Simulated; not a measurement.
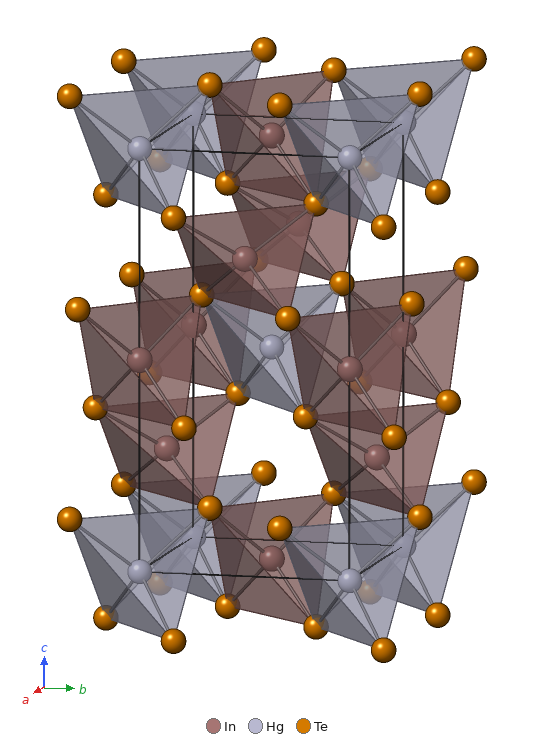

View slightly off an axis, drawn as a polyhedral model. Thin lines show the conventional unit cell, with boundary atoms drawn in all their periodic places. A few atoms beyond the faces are included.

In₂HgTe₄, space group I-4 (No. 82), a = 6.357 Å, b = 6.357 Å, c = 12.575 Å, α = 90.00°, β = 90.00°, γ = 90.00°. The structure comes from a structure listed in the Materials Project. Earlier steps of the study may have refined or changed the cell and positions. It went into a calculation with the program.

This one geometry was computed with an electronic-structure code (DFT, plane waves, PAW) at six levels of theory: LDA, HSE06, PBE with spin-orbit coupling, PBE0, PBE and r2SCAN. It was relaxed beforehand with r2SCAN.

Which level gives the highest pressure at this volume, and what does that say about its equilibrium volume?

Answer. Highest: PBE with spin-orbit coupling (1.1 GPa) and PBE (1.2 GPa), which points to the largest equilibrium volume. Lowest, with the smallest volume: LDA (-2.3 GPa). Levels within 0.5 GPa of each other can't be told apart.

How does the band gap change with the level of theory?

Answer. PBE with spin-orbit coupling: a gap of 0.34 eV, direct; LDA: a gap of 0.43 eV, direct; PBE: a gap of 0.61 eV, direct; r2SCAN: a gap of 0.97 eV, direct; HSE06: a gap of 1.29 eV, direct; PBE0: a gap of 1.86 eV, direct.

Collect the results in a table.

Answer.
| level | cutoff (eV) | k-mesh of the run's cell | gap (eV) | pressure (GPa) |
| --- | --- | --- | --- | --- |
| LDA | 420 | 6×6×6 | 0.43 | -2.3 |
| HSE06 | 420 | 4×4×4 | 1.29 | -0.3 |
| PBE with spin-orbit coupling | 420 | 6×6×6 | 0.34 | 1.1 |
| PBE0 | 420 | 4×4×4 | 1.86 | -0.4 |
| PBE | 420 | 6×6×6 | 0.61 | 1.2 |
| r2SCAN | 500 | 6×6×6 | 0.97 | 0.0 |

Gaps are taken on the k-mesh, the band path or extra points of each run.

Cost: 6 timed runs behind this (inputs of 7 atoms) needed 35 s to 4.6 min of wall time each (median 68 s), on 2 threads of AMD EPYC 7R13 (Zen 3), plus one NVIDIA H100 GPU for 3 of the runs. For example: LDA single point, 35 s on 2 threads; PBE band structure, 63 s on 2 threads; r2SCAN single point, 73 s on 2 threads; HSE06 single point, 3.8 min on one NVIDIA H100 GPU, with 2 threads; PBE0 single point, 4.6 min on one NVIDIA H100 GPU, with 2 threads. The times give a sense of scale, and aren't a controlled comparison. The hosts were shared, and the program was a development build.
